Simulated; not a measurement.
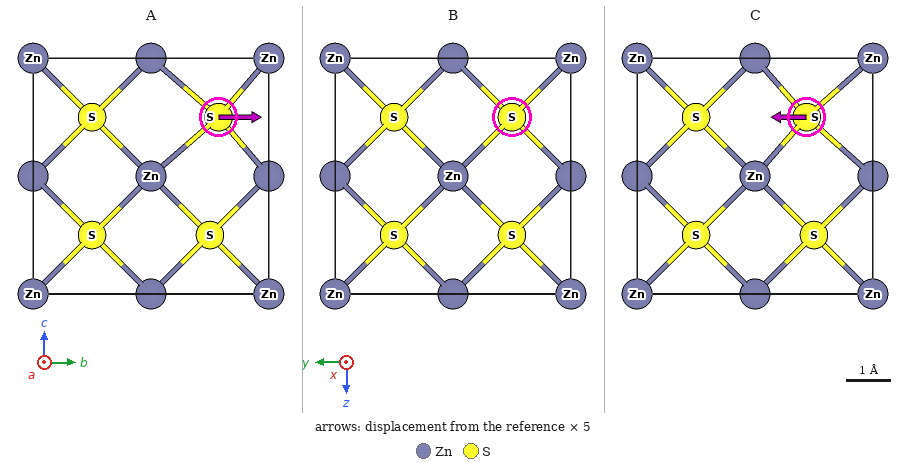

Energy scan for solid ZnS (F-43m), in which an S atom (one in each cell of 8 atoms) is moved along Cartesian [0 1 0], all else fixed. Style: ball-and-stick. Shown: the cell of the calculation, along the a axis. The ringed atoms are those of the scanned coordinate. Purple arrows: displacements from the reference.

All numbers below come from an electronic-structure code, DFT LDA, scalar-relativistic, plane waves, PAW. Set-up: plane-wave cutoff 420 eV; k-point mesh 6 × 6 × 6; occupations gaussian; smearing width 0.05 eV; no spin polarisation. Energies (free energies at the smearing named) are counted from the cell as listed in its source, which wasn't relaxed.

Question: Order these geometries by energy, lowest first.

Answer: Lowest first: B (the displacement 0.00 Å, 0.0 meV/cell), C (the displacement 0.1667 Å, 117.0 meV/cell), A (the displacement −0.20 Å, 168.1 meV/cell). Over the whole scan: the lowest computed point lies at the displacement 0.00 Å (0.0 meV/cell). A fit over the points gives a curvature at zero of about 8.5 eV/Å². The well is symmetric. At the highest point the shortest interatomic distance is 2.23 Å, against 2.34 Å in the reference. The distortion takes the space group from F-43m to Cmm2.

Timing: 7 of the runs behind this (LDA single point; inputs of 8 atoms) took 6.3 to 22 s of wall time each (median 17 s), on 2 threads of Intel Xeon Platinum 8259CL (Skylake/Cascade Lake). Launch command: `dft run input.yaml --threads 2 --pin off --max-ram 5120MiB --backend cpu --events-out ev --progress --plain --runs-dir out`. The hosts were shared, and the program was a development build.
